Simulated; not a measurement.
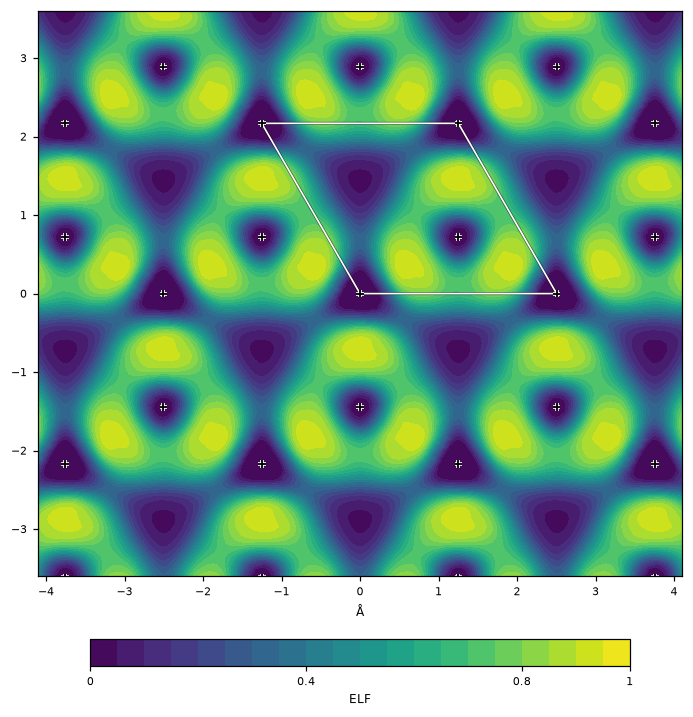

The electron localisation function on a plane through atoms (crosses mark nuclei in the plane).

Level of theory: DFT PBEsol, scalar-relativistic, plane waves, PAW.

Candidates:
A. BN, a = 2.50 Å, b = 2.50 Å, c = 7.02 Å, α = 90.00°, β = 90.00°, γ = 120.00°. Space group P6₃/mmc.
B. TiCo, a = 2.76 Å, b = 2.76 Å, c = 2.76 Å, α = 90.00°, β = 90.00°, γ = 90.00°. Space group Pm-3m; a cell that goes back to a database of computed crystals (as listed there, or changed since), not necessarily the ambient phase; computed pressure about 50 GPa in this cell; the program warned that a starting moment wasn't kept; spin-polarised, but the moments vanished.
C. ZrS, a = 5.17 Å, b = 5.17 Å, c = 5.17 Å, α = 90.00°, β = 90.00°, γ = 90.00°. Space group Fm-3m.

Which system is this?

Candidate A: BN on the (001) plane of the conventional cell, which holds B and N. B–N (1.45 Å): the ELF peaks at about 0.95 between the atoms: a polar covalent bond.

Time and hardware: 3 timed runs behind this (inputs of 2 to 4 atoms) took 2 to 34 s of wall time each, on one thread of AMD EPYC 7R43 (Zen 3) or Intel Xeon 6975P-C (Granite Rapids). The hosts were shared, so the times are rough. The program was a development build.
